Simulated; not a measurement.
**Geometry relaxation of GeSe2**

System: GeSe2 (I-42d, 6 atoms in the cell).
Method: DFT LDA, scalar-relativistic, plane waves, PAW, PAW set soft_1, no spin polarisation.

The structure derives from a Materials Project entry.

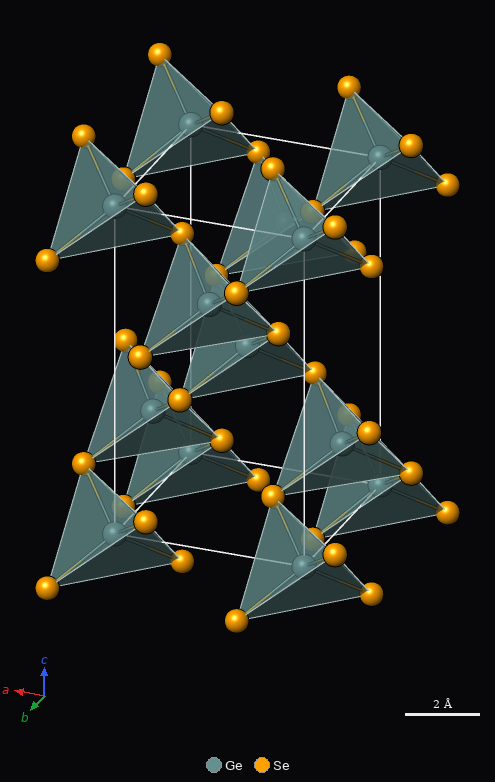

Figure 1. The structure as given in the input (polyhedral view of the cell 2 times as large as that of the calculation, set on its symmetry axes, seen at an oblique angle; polyhedra are completed across the faces of the cell). An atom can appear more than once, as a periodic image.

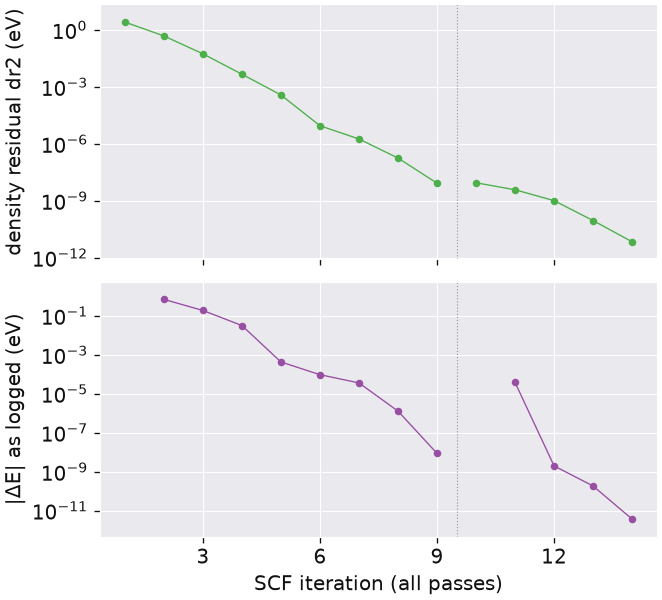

Figure 2. Convergence of the self-consistent field: density residual dr2 and size of the energy change against the SCF iteration. The dotted lines part the SCF passes of the relaxation: geometry steps, rejected trials and re-solves on a re-selected basis. The passes take 9 and 5 iterations.

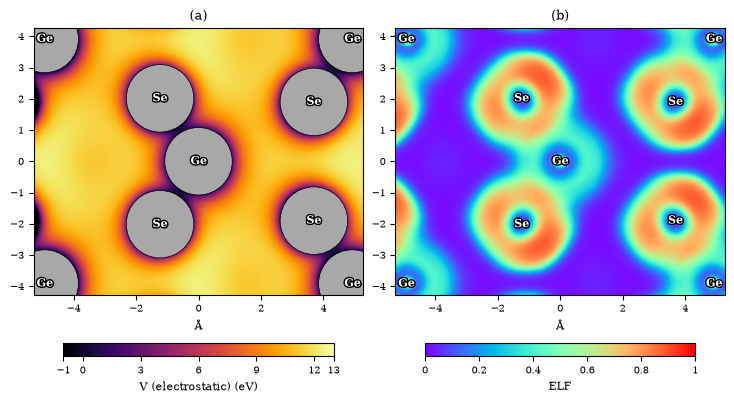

Figure 3. (a) electrostatic potential energy of an electron; (b) electron localisation function on the (11̄0) plane of the conventional cell. Grey discs, where drawn, cover atomic cores. Ge–Se (2.36 Å): the ELF is about 0.75 at the midpoint. The strong features right at Ge lie inside the PAW spheres (semicore, d or f shells) and say nothing about bonding. Outside the cores the potential energy rises away from the atoms and is highest about 2.2 Å from the nearest atoms; outside the discs it spans about 13 eV, and its zero is arbitrary. In a PAW calculation such maps are meaningful between the atoms, not at the nuclei.

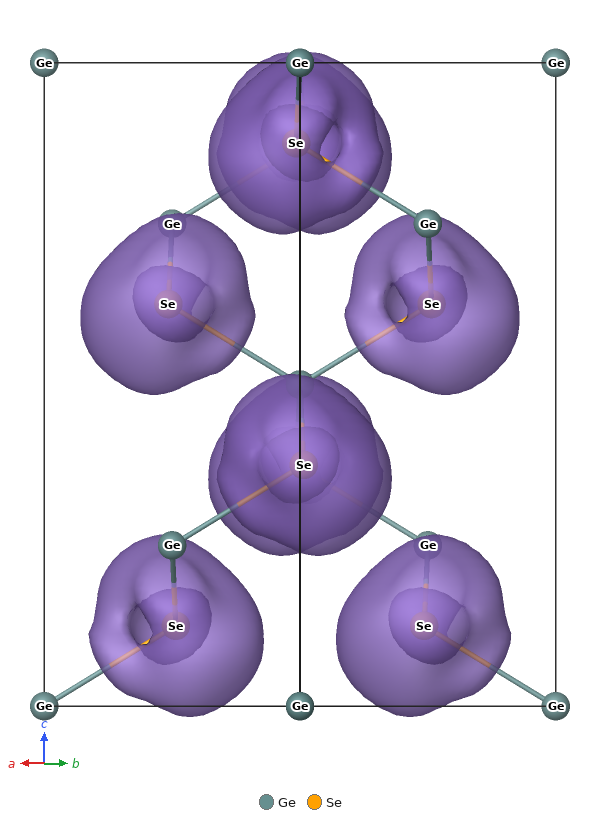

Figure 4. Isosurface of the ELF at 0.65 (purple), seen along [110]. Core shells and regions of very low density are left out. Sticks mark near contacts. The outline is the cell set on symmetry axes. Values along some short contacts: Ge–Se (2.36 Å): the ELF is about 0.75 at the midpoint.

The input that produced these results follows, with the program's output.

### Input file
```yaml
crystal:
  lattice:
    - [-2.7676966498, 2.7676966498, 4.9236586251]
    - [2.7676966498, -2.7676966498, 4.9236586251]
    - [2.7676966498, 2.7676966498, -4.9236586251]
  atoms:
    - { symbol: Ge, position: [0.75, 0.25, 0.5] }
    - { symbol: Ge, position: [0.0, 0.0, 0.0] }
    - { symbol: Se, position: [0.6104603358, 0.625, 0.4854603358] }
    - { symbol: Se, position: [0.375, 0.8604603358, -0.0145396642] }
    - { symbol: Se, position: [0.875, 0.3895396642, 1.0145396642] }
    - { symbol: Se, position: [0.1395396642, 0.125, 0.5145396642] }
basis:
  ecutwfc: 420
kpoints:
  mp_grid: { grid: [8, 8, 8] }
hamiltonian:
  xc: lda
  pseudopotentials: { kind: paw, paw: { folder: soft_1 } }
scf:
  occupations: { method: gaussian, width: 0.02 }
output:
  forces: true
  stress: true
  eigenvalues: true
  write_density: true
  write_potential: true
  elf: true
  volumetric_format: npy
relax:
  adjacent_minimum: "off"
  f_tol: 0.005
  max_steps: 80
  cell: { stress_tol: 0.05 }
```

Launch command:
```bash
dft run input.yaml --threads 2 --pin off --max-ram 4096MiB --backend cpu --events-out ev --progress --plain --runs-dir out
```

### What the program printed
```
Warning: [file] the record states the generating functional pbe (its physics header spells it `PBE`), which answers neither for hamiltonian.xc's functional nor for the lda family's — results may be inconsistent (PPs are generated against a specific XC)
Warning: [file] the record states the generating functional pbe (its physics header spells it `PBE`), which answers neither for hamiltonian.xc's functional nor for the lda family's — results may be inconsistent (PPs are generated against a specific XC)
Engine: dft, aarch64-unknown-linux-gnu
Pseudopotentials: kind: paw
Pseudopotential: Ge, paw, valence charge 14, recommended cutoff 420 eV (normal), [file]
Pseudopotential: Se, paw, valence charge 16, recommended cutoff 420 eV (normal), [file]
Functional definition: SPW92
  exchange = slater_x
  correlation = pw_c
Crystal: 6 atoms, lattice volume = 150.864 Å³
Basis set: ecut = 420 eV, 2993 PW (Γ)
Bands: 56, of which v1, the nominal top of the filled ones, is band 46 counted from 1 (45 counted from 0)
Symmetry: 8 space group operations
Space group: I-42d (ITA 122), of the structure as read, at distance tolerance 5.3e-5 Å
k-points: 59 of 512 (time reversal used)
Non-local potential: Ge, projectors of the file, l = 0: 2, l = 1: 2, l = 2: 3, l = 3: 1
Non-local potential: Se, projectors of the file, l = 0: 2, l = 1: 2, l = 2: 3, l = 3: 1
PAW form: soft (Blöchl's): semilocal exchange-correlation on the pseudo side does not see the compensation charge
PAW frozen core: Ge, regenerated for the run's functional, and the local potential with it (the file was generated under x = pbe(κ = 0.804, μ = 0.2195149727645171), c = pbe(β = 0.06672455060314922))
PAW frozen core: Se, regenerated for the run's functional, and the local potential with it (the file was generated under x = pbe(κ = 0.804, μ = 0.2195149727645171), c = pbe(β = 0.06672455060314922))
PAW one-centre angular grid: Ge, 590 points (default); XC on 64 Gauss nodes
PAW one-centre angular grid: Se, 590 points (default); XC on 64 Gauss nodes
Initial density: superposition of atomic densities (chi_scale 0.1, normalization cell, long waves kept (reshape's long-wave potential 0.02 eV rms))
Initial wavefunctions: pseudopotential atomic-orbital guess
Functional: x = slater, c = lda
SCF iter   1: F=—  HF=-29966.604176 eV  |F-HF|=—  |Δ(HF+E_count)|=         —  Δρ=3.89e-2  dr2=2.55e0  ethr=3.10e-3  ⟨swp⟩=6.3  Hψ=12391  notcnv=0
preconditioner: auto → Resta (q_TF=auto, 2.512 Å⁻¹)  ε∞=3.7  [insulator: Δε(μ)=1.062 eV  Ē_g=10.353 eV  σ=0.020 eV  W_gap=1.00  n_scr=34 (ndim 8)  ℏωp=17.1 eV  f_vac=0.018  D(μ)=0.00/eV (n_scr^D=0)  ε∞_Penn≈3.7]
SCF iter   2: F=—  HF=-29965.912574 eV  |F-HF|=—  |Δ(HF+E_count)|=   6.92e-1  Δρ=1.96e-2  dr2=4.74e-1  ethr=2.77e-3  ⟨swp⟩=2.9  Hψ=4515  notcnv=0  defer=157
SCF iter   3: F=—  HF=-29965.725965 eV  |F-HF|=—  |Δ(HF+E_count)|=   1.87e-1  Δρ=6.05e-3  dr2=5.41e-2  ethr=5.15e-4  ⟨swp⟩=2.7  Hψ=5240  notcnv=0  defer=157
SCF iter   4: F=—  HF=-29965.694559 eV  |F-HF|=—  |Δ(HF+E_count)|=   3.14e-2  Δρ=1.48e-3  dr2=4.55e-3  ethr=5.88e-5  ⟨swp⟩=3.0  Hψ=5544  notcnv=0  defer=157
SCF iter   5: F=—  HF=-29965.694983 eV  |F-HF|=—  |Δ(HF+E_count)|=   4.24e-4  Δρ=4.95e-4  dr2=3.68e-4  ethr=4.94e-6  ⟨swp⟩=2.4  Hψ=4594  notcnv=0  defer=157
SCF iter   6: F=—  HF=-29965.695077 eV  |F-HF|=—  |Δ(HF+E_count)|=   9.43e-5  Δρ=7.53e-5  dr2=8.77e-6  ethr=3.99e-7  ⟨swp⟩=2.4  Hψ=4331  notcnv=0  defer=157
SCF iter   7: F=—  HF=-29965.695113 eV  |F-HF|=—  |Δ(HF+E_count)|=   3.57e-5  Δρ=3.84e-5  dr2=1.76e-6  ethr=9.54e-9  ⟨swp⟩=2.0  Hψ=6018  notcnv=0  defer=157
SCF iter   8: F=—  HF=-29965.695114 eV  |F-HF|=—  |Δ(HF+E_count)|=   1.27e-6  Δρ=9.38e-6  dr2=1.74e-7  ethr=1.92e-9  ⟨swp⟩=2.0  Hψ=5861  notcnv=0  defer=157
SCF iter   9: F=-29965.695114 eV  HF=-29965.695114 eV  |F-HF|=2.82e-9  |Δ(HF+E_count)|=   8.60e-9  Δρ=2.32e-6  dr2=8.27e-9  ethr=1.09e-10  ⟨swp⟩=15.3  Hψ=22763  notcnv=0
SCF 1 converged in 9 iterations: F = -29965.695114 eV  dr2 = 8.27e-9
  greatest PAW one-centre occupation: 1.000 electrons in one spin orbital (limit 2), on the Se atom at site 4 (counted from 0), in its partial waves of l = 2
relax step   1: F+E_penalty+E_count = -29965.69511400 eV  Δ(F+E_penalty+E_count) = +0.000e0 eV  max|allowed force component| = 9.629e-4 eV/Å  Δτ_max = 0.0000 Å  P = -0.006 GPa  Ω = 150.864 Å³  (9 SCF iters, dr2 threshold 1.00e-7 eV, accepted)
Initial density: handed on by an earlier stage of this run
Initial wavefunctions: pseudopotential atomic-orbital guess (no wavefunctions were taken with the density)
iter 1 solved again at ethr=5.91e-8 eV; its pass at ethr=3.10e-3 eV (dr2=5.43e-5 eV) is discarded
SCF iter   1: F=—  HF=-29965.695076 eV  |F-HF|=—  |Δ(HF+E_count)|=         —  Δρ=2.39e-6  dr2=8.67e-9  ethr=5.91e-8  ⟨swp⟩=3.1  Hψ=20068  notcnv=0
eigensolver tolerance schedule: the retry pair's looser diagonalisation over-reported the residual by 6270.02 of it (diagonalisation noise at 0.14 of the residual, at the tolerance the schedule requests for it); recorded, not acted on — ethr = c·dr2/N_el stays at c = 1.0e-1
preconditioner: auto → Resta (q_TF=auto, 2.512 Å⁻¹)  ε∞=3.7  [insulator: Δε(μ)=1.037 eV  Ē_g=10.353 eV  σ=0.020 eV  W_gap=1.00  n_scr=34 (ndim 8)  ℏωp=17.1 eV  f_vac=0.047  D(μ)=0.00/eV (n_scr^D=0)  ε∞_Penn≈3.7]
SCF iter   2: F=—  HF=-29965.695114 eV  |F-HF|=—  |Δ(HF+E_count)|=   3.78e-5  Δρ=1.44e-6  dr2=3.71e-9  ethr=9.42e-12  ⟨swp⟩=3.0  Hψ=6312  notcnv=0
SCF iter   3: F=—  HF=-29965.695114 eV  |F-HF|=—  |Δ(HF+E_count)|=   1.96e-9  Δρ=6.74e-7  dr2=9.95e-10  ethr=4.04e-12  ⟨swp⟩=2.0  Hψ=4795  notcnv=0
SCF iter   4: F=—  HF=-29965.695114 eV  |F-HF|=—  |Δ(HF+E_count)|=  1.82e-10  Δρ=2.29e-7  dr2=8.85e-11  ethr=1.08e-12  ⟨swp⟩=2.0  Hψ=4652  notcnv=0
SCF iter   5: F=-29965.695114 eV  HF=-29965.695114 eV  |F-HF|=3.64e-12  |Δ(HF+E_count)|=  3.64e-12  Δρ=7.30e-8  dr2=6.75e-12  ethr=1.00e-12  ⟨swp⟩=5.3  Hψ=13286  notcnv=0
SCF 2 converged in 5 iterations: F = -29965.695114 eV  dr2 = 6.75e-12
  greatest PAW one-centre occupation: 1.000 electrons in one spin orbital (limit 2), on the Se atom at site 2 (counted from 0), in its partial waves of l = 2
relax step   2: F+E_penalty+E_count = -29965.69511400 eV  Δ(F+E_penalty+E_count) = -1.004e-9 eV  max|allowed force component| = 9.590e-4 eV/Å  Δτ_max = 0.0000 Å  P = -0.006 GPa  Ω = 150.864 Å³  stress off target by 9.48e-3 GPa  SCF on the basis re-selected at this cell (its energy is not comparable with the rows above)  (5 SCF iters)
basis re-selected at this cell: Δ(F+E_penalty+E_count) = -1.004e-9 eV, ΔP = +0.000 GPa vs the last step (what re-selecting the basis moved, of the pressure what is left beyond the Pulay correction that the steps carried, after the strain that the cell walked since its last selection, with what the two solves' SCF thresholds leave and, on support functions, any second-order correction that the steps lacked; it is no measure of the basis error at this ecutwfc). This SCF's stress stands 9.48e-3 GPa from its target on what of the cell is left free (relax.cell.stress_tol is 5.00e-2 GPa) and its largest allowed force component is 9.59e-4 eV/Å (relax.f_tol is 5.00e-3 eV/Å): within both
SCF converged after 5 iterations
Free energy (F): -29965.695114 eV
Harris-Foulkes:  -29965.695114 eV  (|F-HF|=3.64e-12)
Internal energy: -29965.695114 eV  (E = F + TS)
E sigma→0 (E₀):  -29965.695114 eV
Fermi energy:    7.151034 eV
--- Per-component energies (eV) ---
  E_band       = -1978.495107
  E_kinetic    = 629.900438
  E_local      = -15847.572479  (includes V_loc(G=0)·N_el)
  E_nonlocal   = -955.370322
  E_hartree    = 8030.575023
  E_xc         = -480.203200
  E_vxc        = -491.399476  (∫ρ·V_xc dr)
  E_paw        = -12056.284115  (= ΣΔE_a)
  E_vpaw       = -1375.201935  (= ΣTr[D̂ρ^β])
  E_aug_tail   = -0.001455  (compensation charges beyond the density's cutoff)
  E_ewald      = -9299.425097
  E_core_change = 12.686093  (= ΣΔE_core)
  E_smearing   = -0.000000  (= −TS)
  E_closure    = -0.000000  (closes the sum)
  Σ components = -29965.695114   (vs F -29965.695114, Δ=0.00e0)
--- Forces (eV/Å), atoms counted from 1 ---
  atom   1  Ge     0.00000000    -0.00000000    -0.00000000
  atom   2  Ge     0.00000000     0.00000000    -0.00000000
  atom   3  Se    -0.00000000    -0.00095903    -0.00000000
  atom   4  Se    -0.00095903    -0.00000000    -0.00000000
  atom   5  Se     0.00095903    -0.00000000     0.00000000
  atom   6  Se     0.00000000     0.00095903     0.00000000
  max |Σ_I F_I| component: 2.26e-17 eV/Å
--- Stress (GPa, compression-positive) ---
       -0.009480       0.000000      -0.000000
        0.000000      -0.009480      -0.000000
        0.000000      -0.000000       0.001488
  P = ⅓ Tr σ = -0.0058 GPa (-0.058 kbar)
--- Band table (eV; the first three rows and the last of 59) ---
  k-point 0: bands = ["-40.9688", "-40.9684", "-40.9682", "-40.9682", "-40.9666", "-40.9663", "-40.9663", "-40.9662", "-40.8223", "-40.8219", "-40.8219", "-40.8218", "-40.7744", "-40.7743", "-40.7741", "-40.7741", "-40.7439", "-40.7438", "-40.7437", "-40.7437", "-18.4852", "-18.4749", "-18.4749", "-18.4717", "-18.4587", "-18.4587", "-18.4412", "-18.4366", "-18.4359", "-18.4312", "-8.0933", "-5.9091", "-5.9091", "-5.6101", "-2.7082", "0.0370", "1.9770", "1.9770", "2.5052", "2.7029", "3.8823", "4.3088", "4.3088", "6.3437", "6.3437", "6.6325", "8.0776", "8.3106", "8.4981", "10.7697", "10.7697", "11.0335", "12.7069", "12.7069", "13.6558", "14.3765"]
  k-point 1: bands = ["-40.9688", "-40.9684", "-40.9682", "-40.9682", "-40.9666", "-40.9663", "-40.9663", "-40.9662", "-40.8222", "-40.8219", "-40.8219", "-40.8218", "-40.7744", "-40.7743", "-40.7741", "-40.7741", "-40.7439", "-40.7438", "-40.7437", "-40.7437", "-18.4850", "-18.4757", "-18.4742", "-18.4710", "-18.4593", "-18.4593", "-18.4408", "-18.4364", "-18.4359", "-18.4314", "-8.0053", "-6.0253", "-5.9636", "-5.6357", "-2.5857", "-0.0878", "1.8888", "2.0316", "2.7204", "2.7808", "3.9981", "4.3080", "4.4158", "5.6658", "6.3024", "6.3766", "8.4434", "8.5752", "9.0592", "10.6019", "10.8048", "11.3251", "12.3286", "12.5241", "14.0333", "14.2826"]
  k-point 2: bands = ["-40.9686", "-40.9684", "-40.9683", "-40.9682", "-40.9666", "-40.9664", "-40.9663", "-40.9662", "-40.8222", "-40.8219", "-40.8219", "-40.8218", "-40.7744", "-40.7743", "-40.7742", "-40.7741", "-40.7439", "-40.7438", "-40.7437", "-40.7437", "-18.4843", "-18.4774", "-18.4723", "-18.4695", "-18.4610", "-18.4609", "-18.4397", "-18.4362", "-18.4358", "-18.4320", "-7.7550", "-6.2949", "-6.0779", "-5.7374", "-2.2964", "-0.4660", "1.9230", "2.4152", "2.4639", "3.2121", "4.1398", "4.3311", "4.6997", "5.4342", "5.7674", "6.2375", "8.5448", "8.7746", "10.0215", "10.7002", "11.0406", "11.2820", "11.6028", "12.6954", "13.8189", "14.3077"]
  k-point 58: bands = ["-40.9686", "-40.9686", "-40.9682", "-40.9682", "-40.9664", "-40.9664", "-40.9663", "-40.9663", "-40.8220", "-40.8220", "-40.8219", "-40.8219", "-40.7744", "-40.7744", "-40.7741", "-40.7741", "-40.7438", "-40.7438", "-40.7437", "-40.7437", "-18.4784", "-18.4784", "-18.4774", "-18.4774", "-18.4560", "-18.4560", "-18.4398", "-18.4398", "-18.4328", "-18.4328", "-7.1488", "-7.1488", "-5.9636", "-5.9636", "-1.2873", "-1.2873", "2.7153", "2.7153", "3.6747", "3.6747", "4.3086", "4.3086", "4.4090", "4.4090", "5.8795", "5.8795", "7.6698", "7.6698", "8.8626", "8.8626", "10.6107", "10.6107", "12.5733", "12.5733", "13.5015", "13.5015"]
--- Relaxed structure (1 steps of the walk, 1 accepted, 1 SCFs on fresh bases) ---
  F+E_penalty+E_count = -29965.69511400 eV   max|allowed force component| = 9.590e-4 eV/Å   (the final SCF, on the basis selected at the relaxed cell)
  cell:  # Å, volume = 150.8638 Å³
    - [-2.7676966498, 2.7676966498, 4.9236586251]
    - [2.7676966498, -2.7676966498, 4.9236586251]
    - [2.7676966498, 2.7676966498, -4.9236586251]
  atoms:
    - { symbol: Ge, position: [0.7500000000000001, 0.24999999999999997, 0.5000000000000001] }
    - { symbol: Ge, position: [0.0, 0.0, 0.0] }
    - { symbol: Se, position: [0.6104603358, 0.625, 0.4854603358] }
    - { symbol: Se, position: [0.3750000000000001, 0.8604603358000001, -0.014539664199999996] }
    - { symbol: Se, position: [0.8749999999999998, 0.38953966419999986, 1.0145396642] }
    - { symbol: Se, position: [0.13953966420000002, 0.12500000000000006, 0.5145396642] }
```

### Trajectory as extended XYZ (Å, eV, eV/Å), 2 frames, from step=1 to step=2
```
6
Lattice="-2.7677 2.7677 4.9237 2.7677 -2.7677 4.9237 2.7677 2.7677 -4.9237" Properties=species:S:1:pos:R:3:forces:R:3 step=1 energy=-29965.69511 pressure_GPa=-0.01
Ge    0.0000    2.7677    2.4618    0.0000   0.0000   0.0000
Ge    0.0000    0.0000    0.0000    0.0000   0.0000   0.0000
Se    1.3838    1.3034    3.6927    0.0000  -0.0010   0.0000
Se    1.3034   -1.3838    6.1546   -0.0010   0.0000   0.0000
Se    1.4643    4.1515    1.2309    0.0010   0.0000   0.0000
Se    1.3838    1.4643   -1.2309    0.0000   0.0010   0.0000
6
Lattice="-2.7677 2.7677 4.9237 2.7677 -2.7677 4.9237 2.7677 2.7677 -4.9237" Properties=species:S:1:pos:R:3:forces:R:3 step=2 energy=-29965.69511 pressure_GPa=-0.01
Ge    0.0000    2.7677    2.4618    0.0000   0.0000   0.0000
Ge    0.0000    0.0000    0.0000    0.0000   0.0000   0.0000
Se    1.3838    1.3034    3.6927    0.0000  -0.0010   0.0000
Se    1.3034   -1.3838    6.1546   -0.0010   0.0000   0.0000
Se    1.4643    4.1515    1.2309    0.0010   0.0000   0.0000
Se    1.3838    1.4643   -1.2309    0.0000   0.0010   0.0000
```

### Summary

| quantity | value |
| --- | --- |
| outcome | converged |
| space group (tolerance 0.01 Å) | I-42d (122) |
| electrons treated | 92 |
| free energy | −29965.6951 eV |
| Fermi energy | 7.151 eV |
| gap on the k-point mesh | 1.04 eV |
| pressure | −0.01 GPa |
| final volume | 150.86 Å³ |
| largest force (length of the vector) at the end | 0.001 eV/Å |
| final cell | a = 6.290 Å, b = 6.290 Å, c = 6.290 Å, α = 127.79°, β = 127.79°, γ = 76.97° |
| hardware | 2 threads of Arm Neoverse N1, 98 GiB of memory available, shared host |
| wall time | 1.7 min (CPU time 3.3 min) |
| peak memory | 0.65 GiB |

### Notes

Warnings of the run: the PAW datasets were made with another functional.
